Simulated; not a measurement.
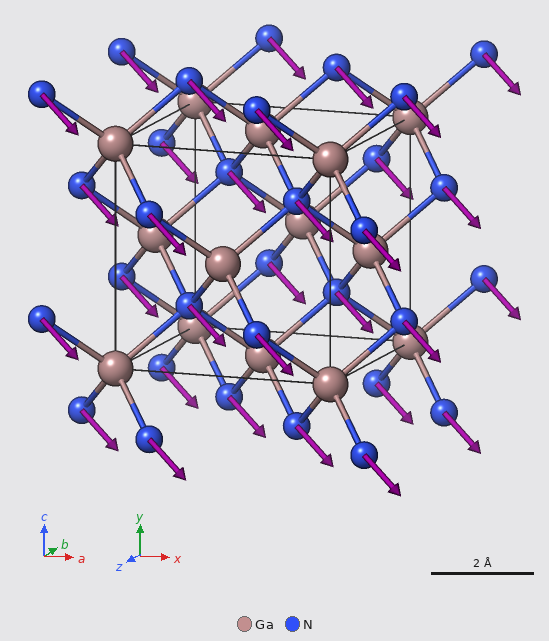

A scan of solid GaN (F-43m): the whole N sublattice is shifted rigidly, along Cartesian [1 -1 0], all else fixed. The picture shows the reference cell. The purple arrows give the direction of positive displacement. Style: ball-and-stick. Shown: the conventional cell (4 times the calculation's cell), slightly off an axis. Lengths and directions refer to the drawn axes.

Computed with DFT PBE, scalar-relativistic, plane waves, PAW. Set-up: plane-wave cutoff 420 eV; k-point mesh 10 × 10 × 10; occupations gaussian; smearing width 0.05 eV; no spin polarisation. Energies (free energies at the smearing named) are counted from the cell as listed in its source, which wasn't relaxed.

```
Ga N
1.0
     0.00000    2.25350    2.25350
     2.25350    0.00000    2.25350
     2.25350    2.25350    0.00000
Ga N
1 1
Direct
  0.00000 0.00000 0.00000
  0.75000 0.75000 0.75000
```

### What energies does the calculation give (the displacement: −0.1000, −0.0750, −0.0500, −0.0250, 0.0000, 0.0125, 0.0250, 0.0375, 0.0500, 0.0625, 0.0750, 0.0875, 0.1000 Å)?

```csv
displacement (Å),E − E(ref) (meV/cell)
−0.1000,62.7
−0.0750,35.1
−0.0500,15.6
−0.0250,3.9
0.0000,0.0
0.0125,1.0
0.0250,3.9
0.0375,8.7
0.0500,15.6
0.0625,24.3
0.0750,35.1
0.0875,47.9
0.1000,62.7
```

Points that are alike by symmetry were computed once.

Of the computed points the lowest is at the displacement 0.00 Å, 0.0 meV/cell. At the ends of the scan the energy is 62.7 meV/cell (−0.10 Å) and 62.7 meV/cell (0.10 Å). A fit over the points gives a curvature at zero of about 12 eV/Å² per cell. The well is symmetric. At the highest point the shortest interatomic distance is 1.87 Å, against 1.95 Å in the reference. The distortion takes the space group from F-43m to Cm.

The computed profile (hollow markers are points alike by symmetry):

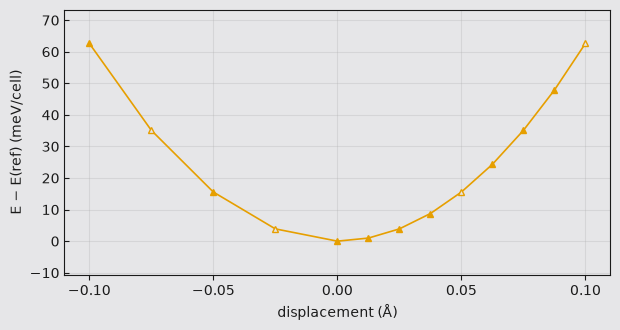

Run times: 9 of the runs behind this (PBE single point; inputs of 2 atoms) needed 1.1 to 3.6 s of wall time each (median 3.5 s), on one thread of Intel Xeon 6975P-C (Granite Rapids). Launch command: `dft run input.yaml --threads 1 --pin off --max-ram 2560MiB --backend cpu --events-out ev --progress --plain --runs-dir out`. The hosts were shared with other jobs. The program was a development build.
